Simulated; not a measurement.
**Geometry relaxation of TiPbO$_{3}$ (part 1 of 2)**

TiPbO$_{3}$ (5 atoms in the cell), computed with DFT PBEsol, scalar-relativistic, plane waves, PAW, no spin polarisation.

The structure derives from a Materials Project entry. It belongs to a series of runs on one base structure; here: equal strain along all axes, cell held, atoms relaxed: +3.0 %. Figures and captions count atoms from 1; the log counts them from 0 in places.

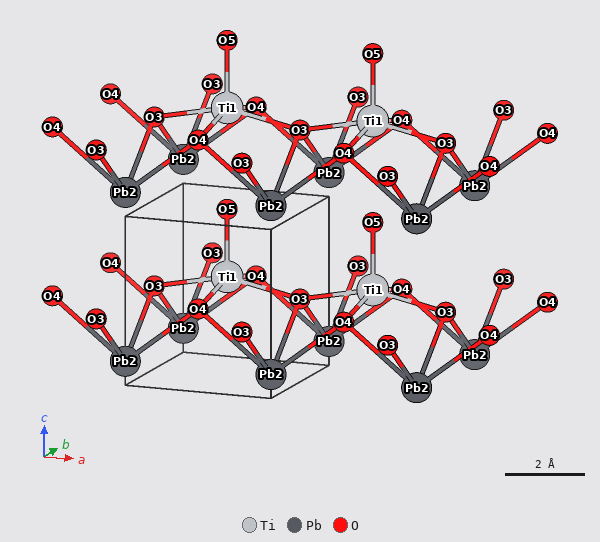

Figure 1. The starting structure (ball-and-stick view of the cell of the calculation, repeated 2 × 1 × 2, seen slightly off an axis; bonded neighbours outside the cell are drawn too; atoms are numbered from 1 in the order of the input). Near neighbours in the crystal (not all of them lie inside the picture): Ti has 5 O at 1.76 to 2.03 Å; Pb has 4 O at 2.51 Å; O has 2 Pb at 2.51 Å and 2 Ti at 2.03 Å; O has 1 Ti at 1.76 Å.

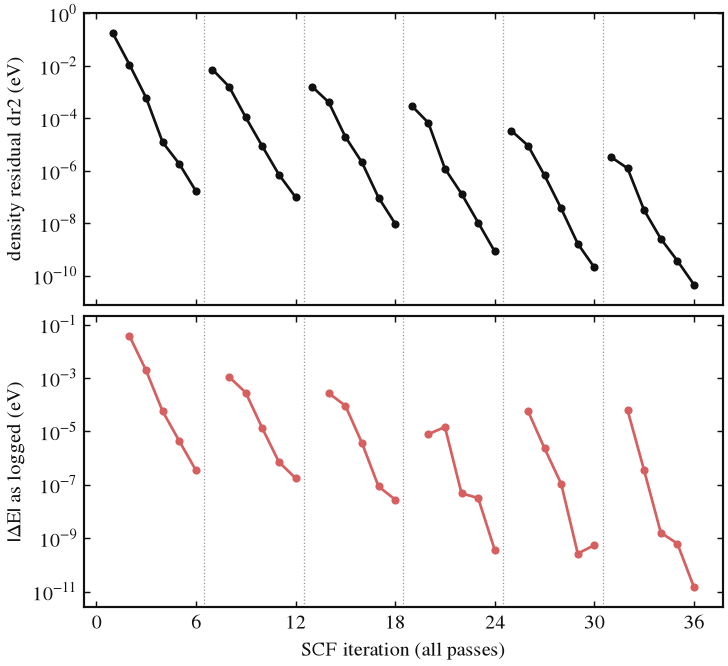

Figure 2. Convergence of the self-consistent field: density residual dr2 and size of the energy change against the SCF iteration. The dotted lines part the SCF passes of the relaxation: geometry steps, rejected trials and re-solves on a re-selected basis. The 6 passes take 6 iterations each, 36 in all.

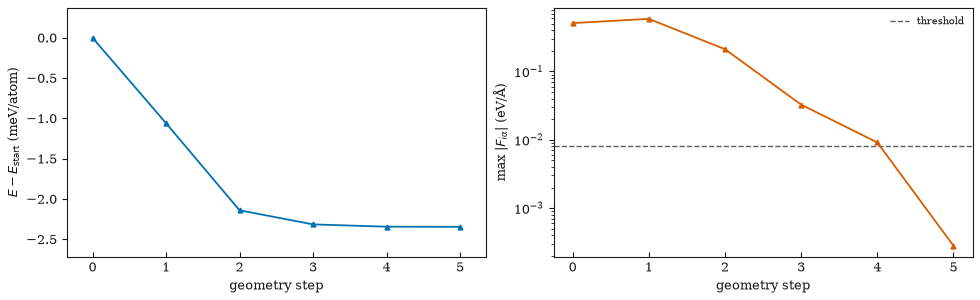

Figure 3. Progress of the relaxation, step by step (the first geometry is step 0 here and step 1 in the log).

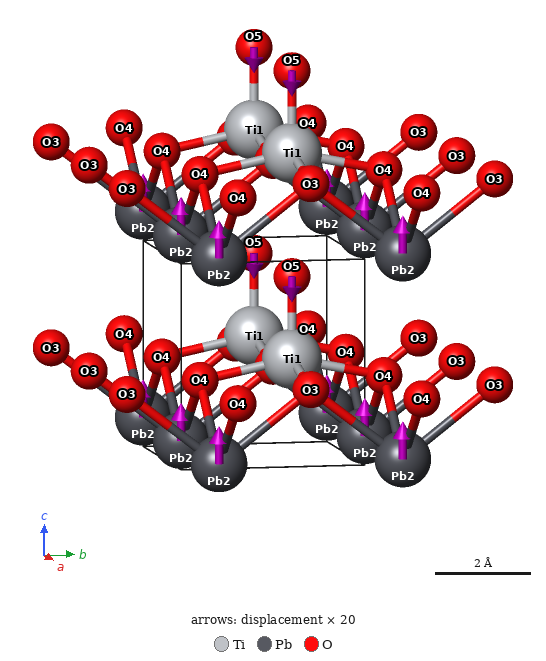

Figure 4. The starting structure with the displacements as pink arrows, magnified 20 times (ball-and-stick view of the cell of the calculation, repeated 2 × 1 × 2, with bonded neighbours outside it, seen slightly off an axis). The atom that moves furthest is Pb2 (0.040 Å). Largest moves by element: Pb 0.040 Å, O 0.028 Å. Ti stays in place. The cell stays as it was. Among the contacts that change: Pb2–O3 2.511 → 2.482 Å, Ti1–O5 1.756 → 1.728 Å. The space group stays P4mm (No. 99). Over 5 geometry steps the energy falls by 2.3 meV per atom. Largest force component: 0.51 eV/Å at the start, 0.00028 eV/Å at the end. (Atoms are counted from 1 in the order of the input.)

These pictures come from the run below.

### The input
```yaml
crystal:
  lattice:
    - [3.9747159302, 0.0, 0.0]
    - [0.0, 3.9747159302, 0.0]
    - [0.0, 0.0, 4.3959111091]
  atoms:
    - { symbol: Ti, position: [0.5, 0.5, 0.5836761376] }
    - { symbol: Pb, position: [0.0, 0.0, 0.1418071745] }
    - { symbol: O, position: [0.0, 0.5, 0.4908218515] }
    - { symbol: O, position: [0.5, 0.0, 0.4908218515] }
    - { symbol: O, position: [0.5, 0.5, 0.983072995] }
basis:
  ecutwfc: 420
kpoints:
  mp_grid: { grid: [8, 8, 6] }
hamiltonian:
  xc: pbesol
scf:
  occupations: { method: gaussian, width: 0.02 }
output:
  forces: true
  stress: true
  eigenvalues: true
relax:
  adjacent_minimum: "off"
  f_tol: 0.008
  max_steps: 40
```

Launch command:
```bash
dft run input.yaml --threads 1 --pin off --max-ram 2560MiB --backend cpu --events-out ev --progress --plain --runs-dir out
```

### What the program printed
```
Warning: output.stress: scf.convergence.dr2_threshold = 6.4e-8 eV (the default of a walk held to its f_tol) is looser than the 5e-10 eV advised for a printed stress (1e-10 eV for each atom of the cell: 5). What an SCF threshold leaves in a stress goes as its square root, and in the free energy as the threshold itself, and one threshold admits the most on a small cell: of the crystals measured, under no hybrid functional and no lock of the moments, on runs that ended without the residual-converged pass, on stresses that held no estimate of that error, the worst erred by over 100 MPa in a component at 1e-7 eV an atom and by under 5 at 1e-10. Every solve of this run answers to scf.convergence.dr2_threshold, and the tensor of one is reported: a single SCF on the reported geometry and on this run's grids (its basis.xc_grid and basis.ecutrho_ratio typed), with scf.convergence.dr2_threshold at 5e-10 eV or tighter, prints it and tightens no other solve. Else set scf.convergence.dr2_threshold to 5e-10 eV or tighter. The threshold is an SCF's pass mark: one that does not reach it within its budget of iterations ends unconverged, or closes short of it on a stop that the run arms, and scf.convergence.dr2_threshold's page says what that costs each kind of run
Engine: dft, aarch64-unknown-linux-gnu
Pseudopotentials: kind: paw
Pseudopotential: Ti, paw, valence charge 12, recommended cutoff 420 eV (normal), Ti.paw
Pseudopotential: Pb, paw, valence charge 14, recommended cutoff 420 eV (normal), Pb.paw
Pseudopotential: O, paw, valence charge 6, recommended cutoff 420 eV (normal), O.paw
Functional definition: PBEsol
  exchange = pbesol_x
  correlation = pbesol_c
Crystal: 5 atoms, lattice volume = 69.448 Å³
Basis set: ecut = 420 eV, 1343 PW (Γ), exchange–correlation on 54×54×60 points (8 copies of the dense FFT grid, shifted against one another)
Bands: 27, of which v1, the nominal top of the filled ones, is band 22 counted from 1 (21 counted from 0)
Symmetry: 8 space group operations
Space group: P4mm (ITA 99), of the structure as read, at distance tolerance 4.1e-5 Å
k-points: 60 of 384 (time reversal used)
Non-local potential: Ti, projectors of the file, l = 0: 3, l = 1: 2, l = 2: 3, l = 3: 1
Non-local potential: Pb, projectors of the file, l = 0: 2, l = 1: 2, l = 2: 2, l = 3: 2
Non-local potential: O, projectors of the file, l = 0: 2, l = 1: 2, l = 2: 1
PAW form: soft (Blöchl's): semilocal exchange-correlation on the pseudo side does not see the compensation charge
PAW frozen core: Ti, regenerated for the run's functional, and the local potential with it (the file was generated under x = pbe(κ = 0.804, μ = 0.2195149727645171), c = pbe(β = 0.06672455060314922))
PAW frozen core: Pb, regenerated for the run's functional, and the local potential with it (the file was generated under x = pbe(κ = 0.804, μ = 0.2195149727645171), c = pbe(β = 0.06672455060314922))
PAW frozen core: O, regenerated for the run's functional, and the local potential with it (the file was generated under x = pbe(κ = 0.804, μ = 0.2195149727645171), c = pbe(β = 0.06672455060314922))
PAW one-centre angular grid: Ti, 590 points (default); XC on 64 Gauss nodes
PAW one-centre angular grid: Pb, 590 points (default); XC on 64 Gauss nodes
PAW one-centre angular grid: O, 110 points (default); XC on 64 Gauss nodes
Initial density: superposition of atomic densities (neutral atoms: chi_scale 0, normalization atom), corrected by the library's trained network
Initial wavefunctions: pseudopotential atomic-orbital guess
Functional: x = pbesol(κ = 0.804, μ = 0.12345679012345678), c = pbesol(β = 0.046)
SCF iter   1: F=—  HF=-15915.464300 eV  |F-HF|=—  |Δ(HF+E_count)|=         —  Δρ=1.69e-2  dr2=1.74e-1  ethr=1.77e-3  ⟨swp⟩=6.5  Hψ=7779  notcnv=0
preconditioner: auto → Resta (q_TF=auto, 2.528 Å⁻¹)  ε∞=5.7  [insulator: Δε(μ)=1.720 eV  Ē_g=12.341 eV  σ=0.020 eV  W_gap=1.00  n_scr=18 (ndim 8)  ℏωp=26.7 eV  f_vac=0.004  D(μ)=0.00/eV (n_scr^D=0)  ε∞_Penn≈5.7]
SCF iter   2: F=—  HF=-15915.427207 eV  |F-HF|=—  |Δ(HF+E_count)|=   3.71e-2  Δρ=3.74e-3  dr2=1.12e-2  ethr=3.95e-4  ⟨swp⟩=2.5  Hψ=2906  notcnv=0  defer=60
SCF iter   3: F=—  HF=-15915.425312 eV  |F-HF|=—  |Δ(HF+E_count)|=   1.90e-3  Δρ=1.08e-3  dr2=6.14e-4  ethr=2.54e-5  ⟨swp⟩=2.0  Hψ=2340  notcnv=0  defer=60
SCF iter   4: F=—  HF=-15915.425368 eV  |F-HF|=—  |Δ(HF+E_count)|=   5.58e-5  Δρ=1.25e-4  dr2=1.22e-5  ethr=1.40e-6  ⟨swp⟩=2.1  Hψ=2135  notcnv=0  defer=60
SCF iter   5: F=—  HF=-15915.425372 eV  |F-HF|=—  |Δ(HF+E_count)|=   4.33e-6  Δρ=5.05e-5  dr2=1.84e-6  ethr=2.77e-8  ⟨swp⟩=2.0  Hψ=2442  notcnv=0  defer=60
SCF iter   6: F=-15915.425373 eV  HF=-15915.425373 eV  |F-HF|=3.81e-8  |Δ(HF+E_count)|=   3.50e-7  Δρ=1.36e-5  dr2=1.70e-7  ethr=3.64e-9  ⟨swp⟩=9.4  Hψ=7188  notcnv=0
SCF 1 converged in 6 iterations: F = -15915.425373 eV  dr2 = 1.70e-7
  greatest PAW one-centre occupation: 0.999 electrons in one spin orbital (limit 2), on the Ti atom at site 0 (counted from 0), in its partial waves of l = 0
relax step   1: F+E_penalty+E_count = -15915.42537251 eV  Δ(F+E_penalty+E_count) = +0.000e0 eV  max|allowed force component| = 5.096e-1 eV/Å  Δτ_max = 0.0000 Å  (6 SCF iters, dr2 threshold 1.60e-6 eV, accepted)
Initial density: handed on by an earlier stage of this run
Initial wavefunctions: those handed on with the density
iter 1 solved again at ethr=1.66e-5 eV; its pass at ethr=3.10e-3 eV (dr2=7.28e-3 eV) is discarded
SCF iter   1: F=—  HF=-15915.432050 eV  |F-HF|=—  |Δ(HF+E_count)|=         —  Δρ=3.97e-3  dr2=7.26e-3  ethr=1.66e-5  ⟨swp⟩=2.0  Hψ=6339  notcnv=0  defer=60
preconditioner: auto → Resta (q_TF=auto, 2.528 Å⁻¹)  ε∞=5.6  [insulator: Δε(μ)=1.739 eV  Ē_g=12.417 eV  σ=0.020 eV  W_gap=1.00  n_scr=18 (ndim 8)  ℏωp=26.7 eV  f_vac=0.005  D(μ)=0.00/eV (n_scr^D=0)  ε∞_Penn≈5.6]
SCF iter   2: F=—  HF=-15915.430964 eV  |F-HF|=—  |Δ(HF+E_count)|=   1.09e-3  Δρ=1.88e-3  dr2=1.62e-3  ethr=1.65e-5  ⟨swp⟩=2.2  Hψ=2186  notcnv=0  defer=60
SCF iter   3: F=—  HF=-15915.430681 eV  |F-HF|=—  |Δ(HF+E_count)|=   2.83e-4  Δρ=3.84e-4  dr2=1.10e-4  ethr=3.69e-6  ⟨swp⟩=2.2  Hψ=2250  notcnv=0  defer=60
iter 4 did not close the SCF: its close was put off for the readings that it lacked (scf_convergence_deferred on its scf_iter line)
SCF iter   4: F=-15915.430666 eV  HF=-15915.430668 eV  |F-HF|=1.55e-6  |Δ(HF+E_count)|=   1.31e-5  Δρ=9.15e-5  dr2=8.66e-6  ethr=2.50e-7  ⟨swp⟩=2.7  Hψ=2665  notcnv=0  defer=60
iter 5 did not close the SCF: its close was put off for the readings that it lacked (scf_convergence_deferred on its scf_iter line)
SCF iter   5: F=-15915.430668 eV  HF=-15915.430669 eV  |F-HF|=2.00e-8  |Δ(HF+E_count)|=   7.15e-7  Δρ=2.84e-5  dr2=7.21e-7  ethr=1.97e-8  ⟨swp⟩=2.0  Hψ=2166  notcnv=0  defer=60
SCF iter   6: F=-15915.430669 eV  HF=-15915.430669 eV  |F-HF|=2.19e-8  |Δ(HF+E_count)|=   1.77e-7  Δρ=1.30e-5  dr2=9.99e-8  ethr=1.64e-9  ⟨swp⟩=8.2  Hψ=5894  notcnv=0
SCF 2 converged in 6 iterations: F = -15915.430669 eV  dr2 = 9.99e-8
relax step   2: F+E_penalty+E_count = -15915.43066866 eV  Δ(F+E_penalty+E_count) = -5.296e-3 eV  max|allowed force component| = 5.881e-1 eV/Å  Δτ_max = 0.0512 Å  (6 SCF iters, dr2 threshold 1.62e-5 eV, accepted)
SCF iter   1: F=—  HF=-15915.436435 eV  |F-HF|=—  |Δ(HF+E_count)|=         —  Δρ=1.70e-3  dr2=1.62e-3  ethr=1.57e-5  ⟨swp⟩=3.0  Hψ=4306  notcnv=0  defer=60
preconditioner: auto → Resta (q_TF=auto, 2.528 Å⁻¹)  ε∞=5.6  [insulator: Δε(μ)=1.796 eV  Ē_g=12.415 eV  σ=0.020 eV  W_gap=1.00  n_scr=18 (ndim 8)  ℏωp=26.7 eV  f_vac=0.003  D(μ)=0.00/eV (n_scr^D=0)  ε∞_Penn≈5.6]
SCF iter   2: F=—  HF=-15915.436167 eV  |F-HF|=—  |Δ(HF+E_count)|=   2.67e-4  Δρ=7.86e-4  dr2=4.12e-4  ethr=3.68e-6  ⟨swp⟩=2.0  Hψ=2246  notcnv=0  defer=60
SCF iter   3: F=—  HF=-15915.436075 eV  |F-HF|=—  |Δ(HF+E_count)|=   9.21e-5  Δρ=1.33e-4  dr2=1.99e-5  ethr=9.35e-7  ⟨swp⟩=2.0  Hψ=2188  notcnv=0  defer=60
iter 4 did not close the SCF: its close was put off for the readings that it lacked (scf_convergence_deferred on its scf_iter line)
SCF iter   4: F=-15915.436071 eV  HF=-15915.436072 eV  |F-HF|=6.96e-7  |Δ(HF+E_count)|=   3.72e-6  Δρ=3.95e-5  dr2=2.11e-6  ethr=4.53e-8  ⟨swp⟩=2.0  Hψ=2120  notcnv=0  defer=60
iter 5 did not close the SCF: its close was put off for the readings that it lacked (scf_convergence_deferred on its scf_iter line)
SCF iter   5: F=-15915.436072 eV  HF=-15915.436072 eV  |F-HF|=9.68e-9  |Δ(HF+E_count)|=   8.65e-8  Δρ=9.93e-6  dr2=9.58e-8  ethr=4.81e-9  ⟨swp⟩=2.0  Hψ=2202  notcnv=0  defer=60
SCF iter   6: F=-15915.436072 eV  HF=-15915.436072 eV  |F-HF|=2.96e-10  |Δ(HF+E_count)|=   2.80e-8  Δρ=3.72e-6  dr2=9.77e-9  ethr=2.18e-10  ⟨swp⟩=6.3  Hψ=5762  notcnv=0
SCF 3 converged in 6 iterations: F = -15915.436072 eV  dr2 = 9.77e-9
relax step   3: F+E_penalty+E_count = -15915.43607156 eV  Δ(F+E_penalty+E_count) = -5.403e-3 eV  max|allowed force component| = 2.116e-1 eV/Å  Δτ_max = 0.0149 Å  (6 SCF iters, dr2 threshold 2.16e-5 eV, accepted)
```

Timing: the PBEsol relaxation behind this (5 atoms in its input) took 69 s on one thread of Arm Neoverse V2, with a peak memory of 0.45 GiB. The host was shared, so the time is rough. The program was a development build.
